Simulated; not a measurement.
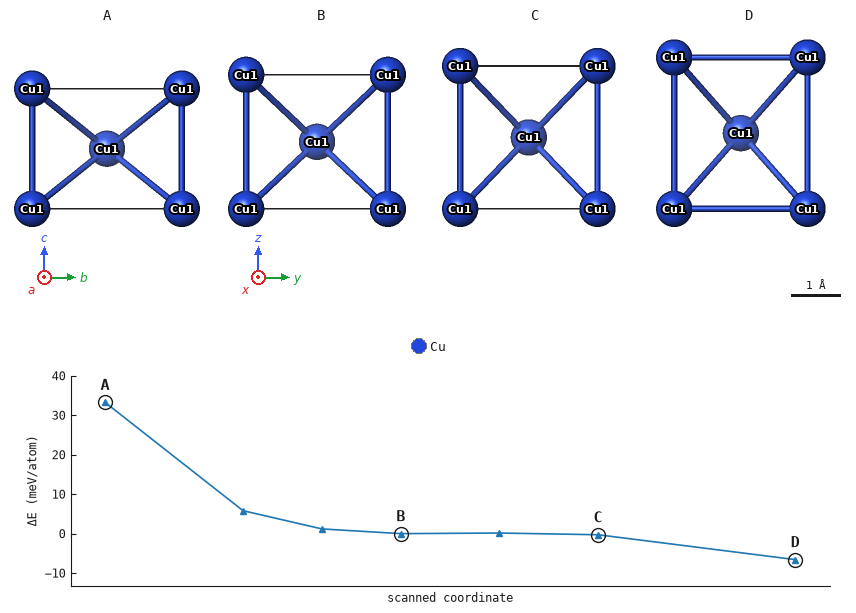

A scan of a crystal of Cu (I4/mmm) along one coordinate. x, y and z are the Cartesian axes of the input. A ball-and-stick model of the conventional cell (2 times the calculation's cell), seen along the a axis. Lengths and directions refer to the drawn axes.

All numbers below come from DFT r2SCAN, scalar-relativistic, plane waves, PAW. (plane-wave cutoff 500 eV; k-point mesh 32 × 32 × 32; occupations gaussian; smearing width 0.15 eV; no spin polarisation). Energies (free energies at the smearing named) are counted from the relaxed crystal.

> What is being scanned?

The ratio of the cell's length along z to its lengths across, counted as 1 for the reference, is changed at fixed volume (a c/a path), with the atoms kept at their fractional coordinates. In the frames the relative ratio is 0.85 (A), 1.00 (B), 1.10 (C), 1.20 (D). The lowest computed point lies at the relative ratio 1.20 (−6.6 meV/atom). The energy is still falling at the end of the range, so the minimum along this coordinate lies there or beyond. The end points stand at 33.3 meV/atom (0.85) and −6.6 meV/atom (1.20). The distortion keeps the space group I4/mmm. At the relative ratio 1.20 the cell of the drawing goes a 2.895 → 2.725 Å, b 2.895 → 2.725 Å, c 2.739 → 3.093 Å.

Timing: 7 of the runs behind this (r2SCAN single point) took 84 s to 2 min of wall time each (median 90 s), on one thread of Intel Xeon at 2.5 GHz (Skylake/Cascade Lake). Launch command: `dft run input.yaml --threads 1 --pin off --max-ram 2560MiB --backend cpu --events-out ev --progress --plain --runs-dir out`. The hosts were shared, so the times are rough. The program was a development build.
